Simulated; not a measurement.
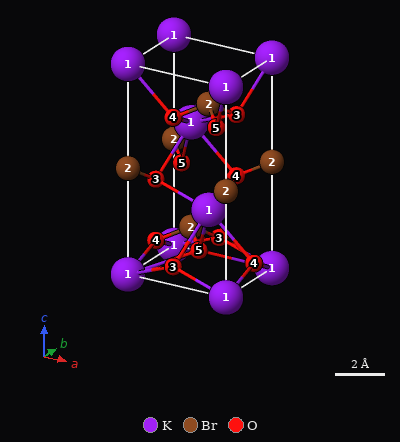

Fig. 1: The structure (ball-and-stick view of the cell 3 times as large as that of the calculation, set on its symmetry axes, seen slightly off an axis; atoms are numbered from 1 in the order of the input).

## Band-structure calculation, with input and output: KBrO$_{3}$

The run: band-structure calculation of KBrO$_{3}$ (5 atoms in the cell). Method and program: DFT PBE, scalar-relativistic, plane waves, PAW, no spin polarisation.

The structure derives from an entry of the Crystallography Open Database. Figures and captions count atoms from 1; the log counts them from 0 in places.

**Input file**
```yaml
crystal:
  lattice:
    - [3.0256342961, 1.7468507754, 2.9507323941]
    - [-3.0256342961, 1.7468507754, 2.9507323941]
    - [0.0, -3.4937015507, 2.9507323941]
  atoms:
    - { symbol: K, position: [-0.0004243658, -0.0004243658, -0.0004243658] }
    - { symbol: Br, position: [0.5040696844, 0.5040696844, 0.5040696844] }
    - { symbol: O, position: [0.574140227, 0.574140227, 0.1330742275] }
    - { symbol: O, position: [0.1330742275, 0.574140227, 0.574140227] }
    - { symbol: O, position: [0.574140227, 0.1330742275, 0.574140227] }
basis:
  ecutwfc: 420
kpoints:
  mp_grid: { grid: [6, 6, 6] }
  band_path:
    path:
      - [[0.0, 0.0, 0.0], [0.5, 0.5, 0.5], [0.59968607, 0.40031393, 0.5]]
      - [[0.5, -0.40031393, 0.40031393], [0.5, 0.0, 0.0], [0.0, 0.0, 0.0], [0.45015697, -0.45015697, 0.0]]
      - [[0.54984303, 0.0, 0.45015697], [0.5, 0.0, 0.5], [0.0, 0.0, 0.0]]
    npoints: 14
hamiltonian:
  xc: pbe
scf:
  occupations: { method: gaussian, width: 0.02 }
  n_extra_bands: 12
output:
  forces: true
  stress: true
  eigenvalues: true
  populations: true
  dos: { projected: true, de: 0.02, nscf_kmesh: { grid: [9, 9, 9] } }
  bader: true
  write_density: true
  write_potential: true
  elf: true
  volumetric_format: npy
```

Launch command:
```bash
dft run input.yaml --threads 1 --pin off --max-ram 2560MiB --backend cpu --events-out ev --progress --plain --runs-dir out
```

**The program's output**
```
scf.n_extra_bands = 12 over 17 filled bands (N_el = 34.0): the run solves 29 bands
Engine: dft, x86_64-unknown-linux-gnu
Pseudopotentials: kind: paw
Pseudopotential: K, paw, valence charge 9, recommended cutoff 420 eV (normal), K.paw
Pseudopotential: Br, paw, valence charge 7, recommended cutoff 420 eV (normal), Br.paw
Pseudopotential: O, paw, valence charge 6, recommended cutoff 420 eV (normal), O.paw
Functional definition: PBE
  parameter kappa = 0.804
  parameter beta = 0.06672455060314922
  exchange = pbe_x(kappa = kappa, mu = beta*pi^2/3)
  correlation = pbe_c(beta = beta)
Crystal: 5 atoms, lattice volume = 93.574 Å³
Basis set: ecut = 420 eV, 1845 PW (Γ), exchange–correlation on 64×64×64 points (8 copies of the dense FFT grid, shifted against one another)
Bands: 29, of which v1, the nominal top of the filled ones, is band 17 counted from 1 (16 counted from 0)
Symmetry: 6 space group operations
Space group: R3m (ITA 160), of the structure as read, at distance tolerance 4.5e-5 Å
k-points: 32 of 216 (time reversal used)
Non-local potential: K, projectors of the file, l = 0: 3, l = 1: 2, l = 2: 2
Non-local potential: Br, projectors of the file, l = 0: 2, l = 1: 2, l = 2: 2
Non-local potential: O, projectors of the file, l = 0: 2, l = 1: 2, l = 2: 1
PAW form: soft (Blöchl's): semilocal exchange-correlation on the pseudo side does not see the compensation charge
PAW one-centre angular grid: K, 110 points (default); XC on 64 Gauss nodes
PAW one-centre angular grid: Br, 110 points (default); XC on 64 Gauss nodes
PAW one-centre angular grid: O, 110 points (default); XC on 64 Gauss nodes
Initial density: superposition of atomic densities (neutral atoms: chi_scale 0, normalization atom), corrected by the library's trained network
Initial wavefunctions: pseudopotential atomic-orbital guess
Functional: x = pbe(κ = 0.804, μ = 0.2195149727645171), c = pbe(β = 0.06672455060314922)
SCF iter   1: F=—  HF=-6018.973616 eV  |F-HF|=—  |Δ(HF+E_count)|=         —  Δρ=1.60e-3  dr2=1.11e-3  ethr=1.77e-3  ⟨swp⟩=7.3  Hψ=5425  notcnv=0  defer=8
preconditioner: auto → Resta (q_TF=auto, 2.305 Å⁻¹)  ε∞=2.7  [insulator: Δε(μ)=3.987 eV  Ē_g=16.888 eV  σ=0.020 eV  W_gap=1.00  n_scr=20 (ndim 8)  ℏωp=21.7 eV  f_vac=0.104  D(μ)=0.00/eV (n_scr^D=0)  ε∞_Penn≈2.7]
SCF iter   2: F=—  HF=-6018.977220 eV  |F-HF|=—  |Δ(HF+E_count)|=   3.60e-3  Δρ=1.10e-3  dr2=5.27e-4  ethr=3.26e-6  ⟨swp⟩=3.5  Hψ=2309  notcnv=0  defer=250
SCF iter   3: F=—  HF=-6018.977656 eV  |F-HF|=—  |Δ(HF+E_count)|=   4.36e-4  Δρ=4.75e-4  dr2=1.26e-4  ethr=1.55e-6  ⟨swp⟩=2.1  Hψ=1101  notcnv=0  defer=250
SCF iter   4: F=—  HF=-6018.977849 eV  |F-HF|=—  |Δ(HF+E_count)|=   1.92e-4  Δρ=2.07e-4  dr2=2.47e-5  ethr=3.69e-7  ⟨swp⟩=2.0  Hψ=1316  notcnv=0  defer=250
SCF iter   5: F=—  HF=-6018.977905 eV  |F-HF|=—  |Δ(HF+E_count)|=   5.60e-5  Δρ=8.82e-5  dr2=5.77e-6  ethr=7.27e-8  ⟨swp⟩=2.0  Hψ=962  notcnv=0  defer=250
SCF iter   6: F=—  HF=-6018.977907 eV  |F-HF|=—  |Δ(HF+E_count)|=   2.11e-6  Δρ=1.49e-5  dr2=1.96e-7  ethr=1.70e-8  ⟨swp⟩=2.0  Hψ=980  notcnv=0  defer=250
SCF iter   7: F=-6018.977907 eV  HF=-6018.977907 eV  |F-HF|=1.96e-9  |Δ(HF+E_count)|=   1.34e-7  Δρ=4.09e-6  dr2=9.05e-9  ethr=2.94e-10  ⟨swp⟩=14.5  Hψ=7233  notcnv=0
SCF 1 converged in 7 iterations: F = -6018.977907 eV  dr2 = 9.05e-9
  greatest PAW one-centre occupation: 0.987 electrons in one spin orbital (limit 2), on the K atom at site 0 (counted from 0), in its partial waves of l = 0
NSCF: frozen V_eff on 101 k-points
NSCF: frozen V_eff on 85 k-points
SCF converged after 7 iterations
Free energy (F): -6018.977907 eV
Harris-Foulkes:  -6018.977907 eV  (|F-HF|=1.96e-9)
Internal energy: -6018.977907 eV  (E = F + TS)
E sigma→0 (E₀):  -6018.977907 eV
Fermi energy:    4.265254 eV
--- Per-component energies (eV) ---
  E_band       = -226.057675
  E_kinetic    = 906.860995
  E_local      = -2129.141564  (includes V_loc(G=0)·N_el)
  E_nonlocal   = 226.519286
  E_hartree    = 731.855812
  E_xc         = -617.769545
  E_vxc        = -547.282758  (∫ρ·V_xc dr)
  E_paw        = -3502.578558  (= ΣΔE_a)
  E_vpaw       = -146.731179  (= ΣTr[D̂ρ^β])
  E_aug_tail   = 0.007082  (compensation charges beyond the density's cutoff)
  E_ewald      = -1634.731415
  E_smearing   = -0.000000  (= −TS)
  E_closure    = 0.000000  (closes the sum)
  Σ components = -6018.977907   (vs F -6018.977907, Δ=0.00e0)
--- Forces (eV/Å), atoms counted from 1 ---
  atom   1  K     -0.00000000     0.00000000     0.00010572
  atom   2  Br     0.00000000    -0.00000000    -0.00273112
  atom   3  O      0.00000000    -0.00274759     0.00090817
  atom   4  O      0.00237948     0.00137379     0.00090817
  atom   5  O     -0.00237948     0.00137379     0.00090817
  max |Σ_I F_I| component: 9.91e-5 eV/Å
--- Stress (GPa, compression-positive) ---
       -0.010343      -0.000000       0.000000
       -0.000000      -0.010343       0.000000
        0.000000       0.000000       0.023491
  P = ⅓ Tr σ = 0.0009 GPa (0.009 kbar)
--- Band table (eV; the first three rows and the last of 32) ---
  k-point 0: bands = ["-25.2498", "-19.4519", "-15.1686", "-15.1686", "-8.9371", "-8.7175", "-8.7175", "-8.6212", "-3.7010", "-3.7010", "-3.5790", "0.7143", "0.7143", "1.3045", "1.3045", "1.4842", "1.8944", "7.5356", "8.5210", "8.5210", "8.6607", "10.8285", "10.8285", "12.6702", "12.6702", "12.8459", "14.6840", "14.8082", "14.8082"]
  k-point 1: bands = ["-25.2490", "-19.4396", "-15.1971", "-15.1672", "-9.0068", "-8.7212", "-8.7195", "-8.6086", "-3.8118", "-3.6809", "-3.2599", "0.6750", "0.6890", "1.1669", "1.2868", "1.5958", "1.8497", "7.6834", "8.2269", "8.5066", "8.8368", "10.9562", "10.9584", "12.3801", "12.7451", "12.9519", "14.2601", "14.8321", "14.9421"]
  k-point 2: bands = ["-25.2472", "-19.4144", "-15.2543", "-15.1642", "-9.1330", "-8.7282", "-8.7235", "-8.5879", "-3.8250", "-3.6400", "-2.8368", "0.5263", "0.6377", "1.1300", "1.2518", "1.6973", "1.7610", "7.4029", "8.1589", "8.4829", "9.3409", "11.0542", "11.2435", "12.2695", "12.7643", "12.8366", "13.6389", "14.9833", "15.0022"]
  k-point 31: bands = ["-25.2415", "-19.3036", "-15.2860", "-15.2860", "-9.7495", "-8.7705", "-8.7705", "-8.7088", "-2.8449", "-2.8416", "-2.8416", "0.2677", "0.2677", "1.6454", "1.6454", "2.1127", "2.2722", "6.2584", "6.2584", "6.5325", "10.6016", "12.1028", "12.3143", "12.3143", "13.4881", "13.4881", "13.9772", "13.9772", "14.1676"]
--- Löwdin populations: 5 sites ---
  site symbol       q [e]
     0      K      8.2328
     1     Br      4.9656
     2      O      6.7986
     3      O      6.7986
     4      O      6.7986
  spilling = 0.011936 (of n_electrons = 34.000000)
--- Bader charges: 5 sites ---
  site symbol  charge [e]  shift [e]
     0      K      0.8861     0.0000
     1     Br      1.9661     0.0206
     2      O     -0.9507     0.0069
     3      O     -0.9507     0.0069
     4      O     -0.9507     0.0069
  estimated error of the sums over rays = 3.6e-4 e
```

**File populations.tsv**
```
# site	symbol	l	j	q
# orbitals = lowdin
# n_electrons = 34.000000
# spilling = 0.011936
0	K	0_3S	-	1.994655
0	K	0_4S	-	0.245401
0	K	1_3P	-	5.992787
1	Br	0_4S	-	1.661687
1	Br	1_4P	-	3.303898
2	O	0_2S	-	1.872815
2	O	1_2P	-	4.925766
3	O	0_2S	-	1.872815
3	O	1_2P	-	4.925766
4	O	0_2S	-	1.872815
4	O	1_2P	-	4.925766
```

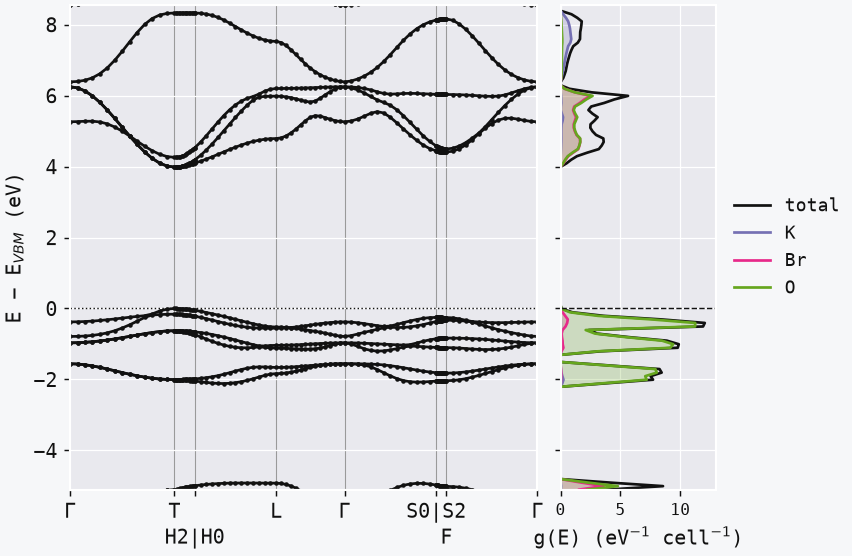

Fig. 2: Band structure along Γ–T–H2|H0–L–Γ–S0|S2–F–Γ and density of states (projected on Löwdin-orthogonalised atomic shells), with energies from the valence-band top. There is a gap of 3.99 eV on this path, direct, at T.

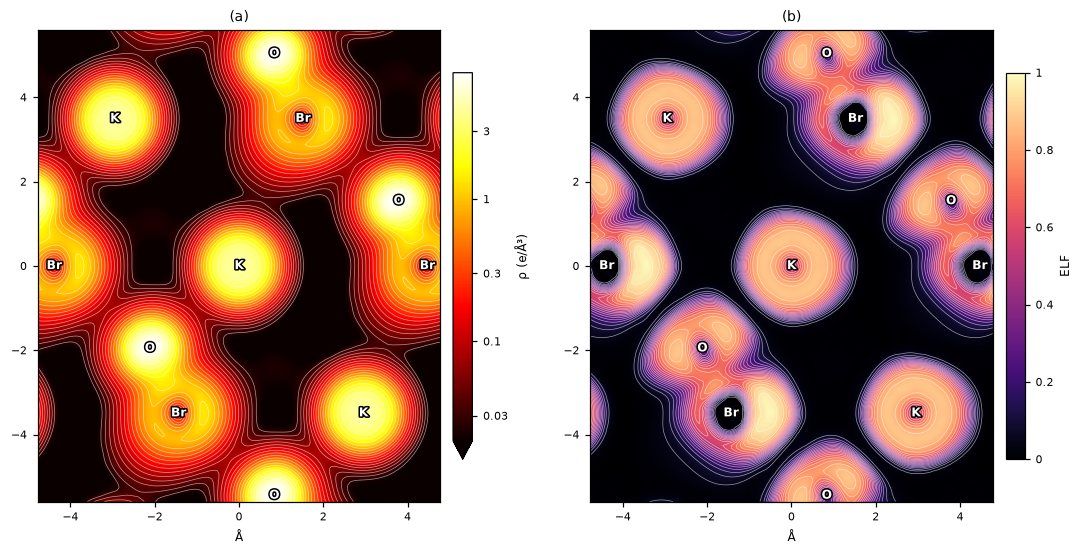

Fig. 3: (a) valence pseudo-density; (b) electron localisation function on the (110) plane of the conventional cell. The plane passes through K, Br and O nuclei. K–O (2.88 Å): ρ is about 0.08 e/Å³ halfway; the ELF is about 0.05 at the midpoint, as expected for ionic bonding with no shared pair. Away from the nuclei the density in this plane falls to 0.006 e/Å³ at its lowest. The strong features right at K lie inside the PAW spheres (semicore, d or f shells) and say nothing about bonding. The plotted fields are those of the smooth pseudo-waves, so they aren't physical inside the PAW spheres.

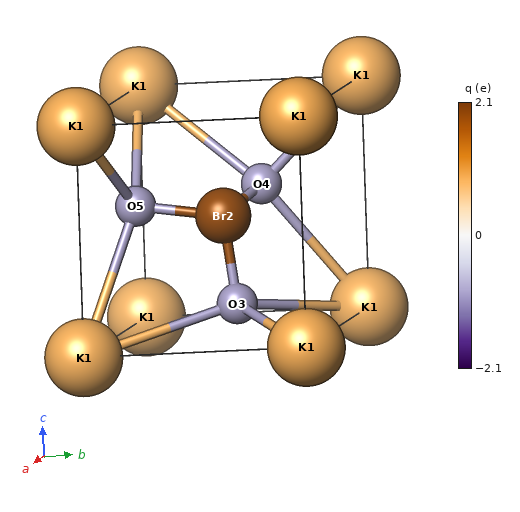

Fig. 4: Bader charges, as the colour of each atom (ball-and-stick view of the cell of the calculation, seen slightly off an axis; atoms are numbered from 1 in the order of the input). By element: K +0.89, Br +1.97 and O −0.95 e.

**Results in brief**

| quantity | value |
| --- | --- |
| outcome | converged |
| space group (tolerance 0.01 Å) | R3m (160) |
| electrons treated | 34 |
| free energy | −6018.9779 eV |
| Fermi energy | 4.265 eV |
| gap on the k-point mesh | 3.99 eV |
| gap on the band path | 3.99 eV |
| pressure | 0.00 GPa |
| largest force (length of the vector) | 0.003 eV/Å |
| hardware | 1 thread of Intel Xeon @ 2.50GHz (Skylake/Cascade Lake), 96 GiB of memory available, shared host |
| wall time | 1.7 min |
| peak memory | 0.48 GiB |
